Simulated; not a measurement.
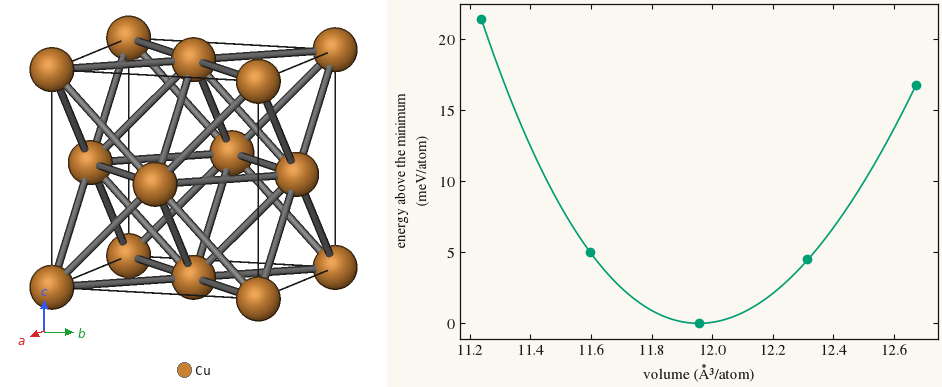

The figure shows the energy above the minimum against volume for Cu, space group Fm-3m (No. 225). The conventional cell is drawn beside the plot.

Structure:
```yaml
crystal:
  lattice:
    - [0.00000, 1.81487, 1.81487]
    - [1.81487, 0.00000, 1.81487]
    - [1.81487, 1.81487, 0.00000]
  atoms:
    - { symbol: Cu, position: [0.00000, 0.00000, 0.00000] }
```

How it was computed, with an electronic-structure code: third-order Birch-Murnaghan fit to density functional energies at scaled volumes of the given relaxed cell, shape and atoms relaxed at each volume (as far as symmetry leaves them free); energies count from the fitted minimum; plane waves with PAW datasets, Γ-centred k mesh. Level: PBE, no spin polarisation.

```
       setting     value
   wave cutoff    420 eV
        k mesh  20×20×20
   occupations  Gaussian
smearing width    0.1 eV
```

This calculation gives: equilibrium volume 11.96 Å³/atom and bulk modulus 141 GPa.

Now the level changes from PBE to r2SCAN. The second calculation uses wave cutoff 500.0 eV. How do these quantities change?

The equilibrium volume falls from 11.96 to 11.44 Å³/atom (−4.3 %) and the bulk modulus rises from 141 to 163 GPa (+16 %).

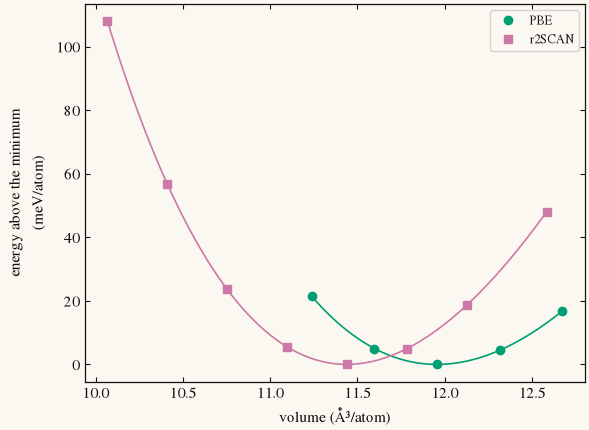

The two results together.

V0 and the bulk modulus come from third-order Birch–Murnaghan fits.

Wall times, where recorded: PBE cell relaxation, 2.3 s on 4 threads; PBE single point (4 runs), 2.7 to 4 s each on one thread; r2SCAN single point (7 runs), 5.2 to 7.3 s each on one thread; r2SCAN cell relaxation, 33 s on one thread. They ran on various Arm Neoverse and Intel Xeon processors. This isn't a like-for-like benchmark. The hosts were shared, so the times are rough. The program was a development build.
